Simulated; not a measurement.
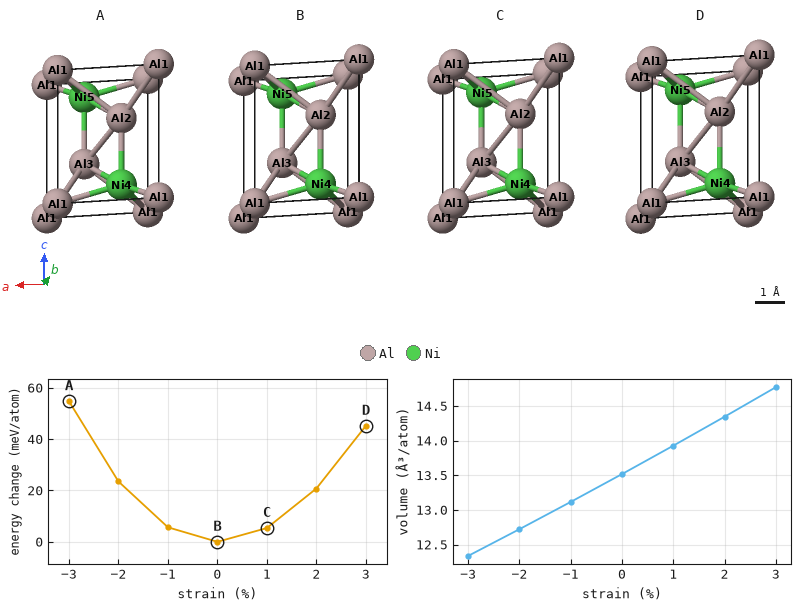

Members of a series of calculations on solid Al$_{3}$Ni$_{2}$ (set up in P-3m1), marked on the first curve. A ball-and-stick model of the cell of the calculation, seen from a free direction.

The calculation used DFT r2SCAN, scalar-relativistic, plane waves, PAW. (plane-wave cutoff 500 eV; k-point mesh 12 × 12 × 8; occupations gaussian; smearing width 0.1 eV; no spin polarisation)

**Which kind of strain is it, and how does the structure respond?**

Equal strain along all axes, cell held, atoms relaxed. A (strain −3.0 %): energy change 54.8 meV/atom, volume 12.34 Å³ per atom. B (strain 0.0 %): energy change 0.0 meV/atom, volume 13.52 Å³ per atom. C (strain 1.0 %): energy change 5.4 meV/atom, volume 13.93 Å³ per atom. D (strain 3.0 %): energy change 45.2 meV/atom, volume 14.77 Å³ per atom. The rest compares A with D. The drawn cell changes as follows: a = b 3.887 → 4.127 Å (+6.2 %), c 4.716 → 5.007 Å (+6.2 %); the volume changes by +19.7 %. Some distances before and after: Al–Al 2.636 → 2.819 Å, Al–Ni 2.352 → 2.475 to 2.532 Å, Al–Al 2.795 → 2.956 Å.

Wall time of the runs with 5 atoms in the input, where recorded: r2SCAN single point, 47 s; r2SCAN relaxation (6 runs), 1.7 to 2.4 min each. They ran on one thread of Arm Neoverse V1. Each time covers all that its run computed. The hosts were shared, so the times are rough. The program was a development build.
